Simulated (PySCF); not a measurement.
# Electronic-structure run of SnS

System: SnS (Fm-3m, 2 atoms in the cell).
Method: Kohn-Sham DFT of a periodic cell in Gaussian orbitals, PBEsol, DZVP-MOLOPT-SR/GTH-PBE, no spin polarisation (PySCF 2.14.0).

The structure derives from an entry of the Crystallography Open Database. It belongs to a series of runs on one base structure; here: functional = PBEsol.

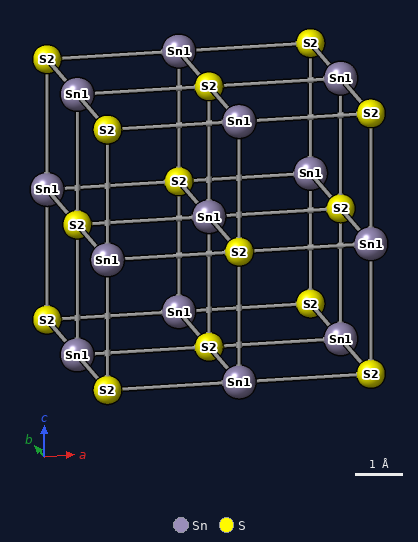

Fig. 1: The structure as given in the input (ball-and-stick view of the cell 4 times as large as that of the calculation, set on its symmetry axes, seen slightly off an axis; atoms are numbered from 1 in the order of the input). An atom can appear more than once, as a periodic image.

Results in brief

- outcome: converged
- space group (tolerance 0.01 Å): Fm-3m (225)
- electrons treated: 10
- free energy: −372.8269 eV
- total energy: −372.8268 eV
- Fermi energy: 6.649 eV
- gap on the k-point mesh: 0.72 eV
- gap on the band path: 0.40 eV
- hardware: 4 threads of Intel Xeon @ 2.90GHz (Ice Lake), 192 GiB of memory available, shared host
- wall time: 22 s (CPU time 74 s)
- peak memory: 0.89 GiB

Input
```python
import json
import numpy as np
from pyscf.pbc import gto, scf, dft, df

cell = gto.Cell()
cell.basis = {'S': 'DZVP-MOLOPT-SR-GTH-q6', 'Sn': 'DZVP-MOLOPT-SR-GTH-q4'}
cell.pseudo = {'S': 'GTH-PBE-q6', 'Sn': 'GTH-PBE-q4'}
cell.fromfile('SnS.cif')
cell.ke_cutoff = 66  # hartree
cell.exp_to_discard = 0.02
cell.precision = 1e-08
cell.space_group_symmetry = True
cell.symmorphic = False
cell.max_memory = 5880  # MB
cell.verbose = 4
cell.build()

res = {}
kpts = cell.make_kpts([4, 4, 4], space_group_symmetry=True, time_reversal_symmetry=True)
cell.space_group_symmetry = False  # the mesh holds the operations; no search on the supercells of the integral code
mf = dft.KRKS(cell, kpts, xc='pbesol')
mf = mf.multigrid_numint()
mf = mf.smearing(sigma=0.00183747, method='fermi')  # hartree
mf.conv_tol = 1e-07
mf.max_cycle = 60

mf.kernel()
res.update(converged=bool(mf.converged), e_tot=mf.e_tot, nelec=cell.nelectron, nao=cell.nao, mesh=list(map(int, cell.mesh)), a=cell.lattice_vectors().tolist(), coords=cell.atom_coords().tolist(),
           mo_energy=[np.real(x).tolist() for x in mf.mo_energy], mo_occ=[np.real(x).tolist() for x in mf.mo_occ])
res.update(e_free=mf.e_free, e_zero=mf.e_zero)
res.update(kpts=kpts.kpts_scaled_ibz.tolist(), weights=kpts.weights_ibz.tolist())
res['parts'] = {k: float(np.real(v)) for k, v in mf.scf_summary.items() if np.isscalar(v)}
json.dump(res, open('results.json', 'w'))
if not mf.converged:
    raise SystemExit('SCF not converged')

print('levels (eV)')
for i, kp in enumerate(res['kpts'][:40]):
    print('k %7.4f %7.4f %7.4f  ' % tuple(kp), ' '.join('%.3f' % (x * 27.211386) for x in res['mo_energy'][i][:10]))

mf = mf.to_khf()  # unfold to the whole mesh
kpts = mf.kpts
# Mulliken populations
dm, s = np.asarray(mf.make_rdm1()), np.asarray(mf.get_ovlp())
sites = cell.aoslice_by_atom()[:, 2:]
tot = np.einsum('kij,kji->i', dm, s).real / len(kpts)
res['mulliken'] = [cell.atom_charge(i) - tot[a0:a1].sum() for i, (a0, a1) in enumerate(sites)]
print('Mulliken charges', np.round(res['mulliken'], 5))

scaled = np.array([[0.0, 0.0, 0.0], [0.1, 0.0, 0.1], [0.2, 0.0, 0.2], [0.3, 0.0, 0.3], [0.4, 0.0, 0.4], [0.5, 0.0, 0.5], [0.5, 0.125, 0.625], [0.5, 0.25, 0.75], [0.375, 0.375, 0.75], [0.3125, 0.3125, 0.625], [0.25, 0.25, 0.5], [0.1875, 0.1875, 0.375], [0.125, 0.125, 0.25], [0.0625, 0.0625, 0.125], [0.0, 0.0, 0.0], [0.1, 0.1, 0.1], [0.2, 0.2, 0.2], [0.3, 0.3, 0.3], [0.4, 0.4, 0.4], [0.5, 0.5, 0.5], [0.53125, 0.4375, 0.53125], [0.5625, 0.375, 0.5625], [0.59375, 0.3125, 0.59375], [0.625, 0.25, 0.625], [0.5625, 0.25, 0.6875], [0.5, 0.25, 0.75], [0.5, 0.3, 0.7], [0.5, 0.35, 0.65], [0.5, 0.4, 0.6], [0.5, 0.45, 0.55], [0.5, 0.5, 0.5], [0.475, 0.475, 0.55], [0.45, 0.45, 0.6], [0.425, 0.425, 0.65], [0.4, 0.4, 0.7], [0.375, 0.375, 0.75], [0.625, 0.25, 0.625], [0.583333, 0.166667, 0.583333], [0.541667, 0.083333, 0.541667], [0.5, 0.0, 0.5]])  # GXWKGLUWLK,UX
e_kn = mf.get_bands(cell.get_abs_kpts(scaled))[0]
res.update(band_k=np.asarray(scaled).tolist(), bands=np.asarray(e_kn).real.tolist())
for kp, e in zip(scaled, np.asarray(e_kn).real):
    print('k %7.4f %7.4f %7.4f  ' % tuple(kp), ' '.join('%8.3f' % (x * 27.211386) for x in e[:11]))
res['done'] = True
json.dump(res, open('results.json', 'w'))
```

File SnS.cif
```
data_SnS
_cell_length_a 4.10121933
_cell_length_b 4.10121933
_cell_length_c 4.10121933
_cell_angle_alpha 60.00000000
_cell_angle_beta 60.00000000
_cell_angle_gamma 60.00000000
_space_group_name_H-M_alt 'P1'
_space_group_name_Hall 'P 1'
_space_group_IT_number 1
loop_
_space_group_symop_operation_xyz
'x,y,z'
loop_
_atom_site_label
_atom_site_type_symbol
_atom_site_symmetry_multiplicity
_atom_site_Wyckoff_symbol
_atom_site_fract_x
_atom_site_fract_y
_atom_site_fract_z
_atom_site_occupancy
Sn1 Sn 1 a 0.5000000000 0.5000000000 0.5000000000 1
S1 S 1 a 0.0000000000 0.0000000000 0.0000000000 1
```

Run as:
```bash
OMP_NUM_THREADS=4 python -u run.py > log
```

Output
```
Discarded 0 diffused primitive functions, 0 contracted functions
time reversal: False
k-points in IBZ                         weights
  0:  0.000000,  0.000000,  0.000000    1/64
  1:  0.500000,  0.500000, -0.000000    3/64
  2:  0.500000,  0.500000,  0.500000    4/64
  3:  0.750000,  0.500000,  0.250000    6/64
  4:  0.750000,  0.750000, -0.000000    6/64
  5:  0.750000,  0.750000,  0.250000    24/64
  6:  0.750000,  0.750000,  0.500000    12/64
  7:  0.750000,  0.750000,  0.750000    8/64

******** <class 'pyscf.pbc.scf.smearing.SmearingKsymAdaptedKRKS'> ********
method = SmearingKsymAdaptedKRKS
initial guess = minao
damping factor = 0
level_shift factor = 0
DIIS = <class 'pyscf.scf.diis.CDIIS'>
diis_start_cycle = 1
diis_space = 8
diis_damp = 0
SCF conv_tol = 1e-07
SCF conv_tol_grad = None
SCF max_cycles = 60
direct_scf = True
direct_scf_tol = 1e-13

******** PBC SCF flags ********
N kpts (BZ) = 64
N kpts (IBZ) = 8
Exchange divergence treatment (exxdiv) = ewald
    madelung (= occupied orbital energy shift) = 0.10457778126526929
    Total energy shift due to Ewald probe charge = -1/2 * Nelec*madelung = -0.522888906326
DF object = <pyscf.pbc.df.fft.FFTDF object>
XC functionals = pbesol
small_rho_cutoff = 0
Uniform grid, mesh = [31 31 31]
Set gradient conv threshold to 0.000316228
nelec by numeric integration = 9.999999999999682
init E= -13.3459767230523
    sigma = 0.00183747  Optimized mu = 0.272062950774  entropy = 3.51643356514e-05
nelec by numeric integration = 9.999999999999996
    Total E(T) = -13.6253425479512  Free energy = -13.6253426125646  E0 = -13.6253425802579
cycle= 1 E= -13.6253425479512  delta_E= -0.279  |g|= 0.992  |ddm|=  7.3
    sigma = 0.00183747  Optimized mu = 0.218752596788  entropy = 0.0394396570308
nelec by numeric integration = 10.000000000000004
    Total E(T) = -13.530001751081  Free energy = -13.5300742202676  E0 = -13.5300379856743
cycle= 2 E= -13.530001751081  delta_E= 0.0953  |g|=  1.5  |ddm|= 6.12
    sigma = 0.00183747  Optimized mu = 0.245654627133  entropy = 0.00191885576302
nelec by numeric integration = 10.000000000000004
    Total E(T) = -13.7011074289651  Free energy = -13.701110954805  E0 = -13.701109191885
cycle= 3 E= -13.7011074289651  delta_E= -0.171  |g|= 0.016  |ddm|= 4.87
    sigma = 0.00183747  Optimized mu = 0.244431435313  entropy = 0.00151834376227
nelec by numeric integration = 10.000000000000004
    Total E(T) = -13.7011315751248  Free energy = -13.7011343650359  E0 = -13.7011329700804
cycle= 4 E= -13.7011315751248  delta_E= -2.41e-05  |g|= 0.00523  |ddm|= 0.058
    sigma = 0.00183747  Optimized mu = 0.244348969496  entropy = 0.00154594444471
nelec by numeric integration = 10.000000000000007
    Total E(T) = -13.701133586349  Free energy = -13.7011364269755  E0 = -13.7011350066623
cycle= 5 E= -13.701133586349  delta_E= -2.01e-06  |g|= 0.000303  |ddm|= 0.01
    sigma = 0.00183747  Optimized mu = 0.244335406287  entropy = 0.00154919787711
nelec by numeric integration = 10.000000000000007
    Total E(T) = -13.7011335877907  Free energy = -13.7011364343954  E0 = -13.7011350110931
cycle= 6 E= -13.7011335877907  delta_E= -1.44e-09  |g|= 8.61e-06  |ddm|= 0.00061
    sigma = 0.00183747  Optimized mu = 0.244335422233  entropy = 0.00154935725526
nelec by numeric integration = 10.000000000000009
    Total E(T) = -13.7011335874894  Free energy = -13.7011364343869  E0 = -13.7011350109381
Extra cycle  E= -13.7011335874894  delta_E= 3.01e-10  |g|= 1.36e-05  |ddm|= 4.66e-05
converged SCF energy = -13.7011335874894
levels (eV)
k  0.0000  0.0000  0.0000   -7.670 1.519 3.713 3.713 3.713 11.267 11.267 11.267 12.856 12.856
k  0.5000  0.5000 -0.0000   -6.279 0.320 0.514 2.274 2.274 9.394 11.905 11.905 11.936 16.958
k  0.5000  0.5000  0.5000   -6.552 -1.998 3.850 3.850 6.289 7.008 7.817 7.817 15.451 19.288
k  0.7500  0.5000  0.2500   -6.226 -0.630 1.131 1.131 5.232 8.060 10.961 10.961 14.903 14.903
k  0.7500  0.7500 -0.0000   -7.063 -0.128 2.924 2.924 4.492 8.415 10.656 11.131 11.131 15.832
k  0.7500  0.7500  0.2500   -6.432 -1.184 1.878 2.898 4.062 8.965 9.760 10.555 12.633 18.774
k  0.7500  0.7500  0.5000   -6.633 -1.211 1.896 3.739 5.702 7.493 8.284 10.538 15.588 16.077
k  0.7500  0.7500  0.7500   -7.208 -0.472 3.755 3.755 5.193 8.726 9.060 9.060 13.894 14.807
Mulliken charges [ 0.37936 -0.37936]
nelec by numeric integration = 10.000000000000009
k  0.0000  0.0000  0.0000     -7.670    1.519    3.713    3.713    3.713   11.267   11.267   11.267   12.856   12.856   12.856
k  0.1000  0.0000  0.1000     -7.566    0.940    3.548    3.548    4.502    9.564   11.036   11.036   12.310   13.850   13.850
k  0.2000  0.0000  0.2000     -7.267    0.154    3.150    3.150    5.138    8.016   11.008   11.008   11.191   15.526   16.078
k  0.3000  0.0000  0.3000     -6.843   -0.303    2.711    2.711    3.550    9.236   10.203   11.314   11.314   16.157   19.079
k  0.4000  0.0000  0.4000     -6.446   -0.261    1.741    2.390    2.390    9.595   11.027   11.716   11.716   16.726   20.594
k  0.5000  0.0000  0.5000     -6.279    0.320    0.514    2.274    2.274    9.394   11.905   11.905   11.936   16.958   19.664
k  0.5000  0.1250  0.6250     -6.253   -0.205    0.537    1.883    3.641    9.991   10.036   11.660   12.540   18.060   18.913
k  0.5000  0.2500  0.7500     -6.226   -0.630    1.131    1.131    5.232    8.060   10.961   10.961   14.903   14.903   18.574
k  0.3750  0.3750  0.7500     -6.264   -0.783    0.751    2.734    3.691    9.504   10.065   11.416   12.436   18.792   19.766
k  0.3125  0.3125  0.6250     -6.366   -1.245    1.257    3.233    4.666    8.519    8.964   10.939   14.790   17.027   17.893
k  0.2500  0.2500  0.5000     -6.633   -1.211    1.896    3.739    5.702    7.493    8.284   10.538   15.588   16.077   17.511
k  0.1875  0.1875  0.3750     -7.003   -0.714    2.578    4.000    5.982    7.454    8.318   10.374   14.479   14.633   17.000
k  0.1250  0.1250  0.2500     -7.353    0.094    3.179    3.940    5.116    8.807    9.138   10.548   13.629   13.666   15.097
k  0.0625  0.0625  0.1250     -7.588    1.004    3.577    3.783    4.211   10.344   10.413   10.985   13.046   13.103   13.556
k  0.0000  0.0000  0.0000     -7.670    1.519    3.713    3.713    3.713   11.267   11.267   11.267   12.856   12.856   12.856
k  0.1000  0.1000  0.1000     -7.592    1.008    3.717    3.717    4.136   10.534   10.616   10.616   13.182   13.213   13.213
k  0.2000  0.2000  0.2000     -7.366    0.034    3.737    3.737    4.858    9.300    9.548    9.548   13.624   14.134   14.134
k  0.3000  0.3000  0.3000     -7.033   -0.948    3.778    3.778    5.493    8.217    8.635    8.635   14.234   15.622   15.622
k  0.4000  0.4000  0.4000     -6.701   -1.703    3.826    3.826    5.996    7.410    8.030    8.030   15.030   17.610   17.610
k  0.5000  0.5000  0.5000     -6.552   -1.998    3.850    3.850    6.289    7.008    7.817    7.817   15.451   19.288   19.288
k  0.5312  0.4375  0.5312     -6.519   -1.906    3.290    3.701    6.045    6.859    8.063    8.899   15.379   18.117   19.099
k  0.5625  0.3750  0.5625     -6.432   -1.636    2.264    3.365    5.034    7.889    8.668   10.141   14.783   17.214   18.921
k  0.5938  0.3125  0.5938     -6.326   -1.218    1.309    3.009    4.257    8.879    9.394   10.971   13.525   17.757   19.114
k  0.6250  0.2500  0.6250     -6.264   -0.783    0.751    2.734    3.691    9.504   10.065   11.416   12.436   18.792   19.766
k  0.5625  0.2500  0.6875     -6.247   -0.716    0.849    1.874    4.599    8.682   10.457   11.299   13.317   16.840   18.982
k  0.5000  0.2500  0.7500     -6.226   -0.630    1.131    1.131    5.232    8.060   10.961   10.961   14.903   14.903   18.574
k  0.5000  0.3000  0.7000     -6.260   -0.884    1.304    1.520    5.234    7.940   10.731   10.914   14.885   14.926   19.102
k  0.5000  0.3500  0.6500     -6.347   -1.321    1.797    2.329    5.279    7.649    9.954   10.638   14.945   15.444   20.233
k  0.5000  0.4000  0.6000     -6.447   -1.688    2.537    3.165    5.517    7.266    8.878    9.913   15.184   16.630   19.506
k  0.5000  0.4500  0.5500     -6.524   -1.920    3.374    3.700    6.192    6.713    8.060    8.786   15.398   18.187   19.179
k  0.5000  0.5000  0.5000     -6.552   -1.998    3.850    3.850    6.289    7.008    7.817    7.817   15.451   19.288   19.288
k  0.4750  0.4750  0.5500     -6.531   -1.939    3.467    3.752    6.266    6.688    7.978    8.628   15.411   18.424   19.153
k  0.4500  0.4500  0.6000     -6.471   -1.765    2.685    3.510    5.411    7.461    8.399    9.682   15.137   17.388   18.960
k  0.4250  0.4250  0.6500     -6.389   -1.483    1.856    3.218    4.696    8.309    8.956   10.528   14.303   17.302   18.944
k  0.4000  0.4000  0.7000     -6.308   -1.124    1.153    2.946    4.127    9.042    9.537   11.088   13.277   17.958   19.209
k  0.3750  0.3750  0.7500     -6.264   -0.783    0.751    2.734    3.691    9.504   10.065   11.416   12.436   18.792   19.766
k  0.6250  0.2500  0.6250     -6.264   -0.783    0.751    2.734    3.691    9.504   10.065   11.416   12.436   18.792   19.766
k  0.5833  0.1667  0.5833     -6.260   -0.279    0.515    2.484    3.082    9.754   10.883   11.689   11.738   18.471   19.966
k  0.5417  0.0833  0.5417     -6.272    0.245    0.369    2.327    2.540    9.537   11.594   11.789   11.872   17.393   19.775
k  0.5000  0.0000  0.5000     -6.279    0.320    0.514    2.274    2.274    9.394   11.905   11.905   11.936   16.958   19.664
```
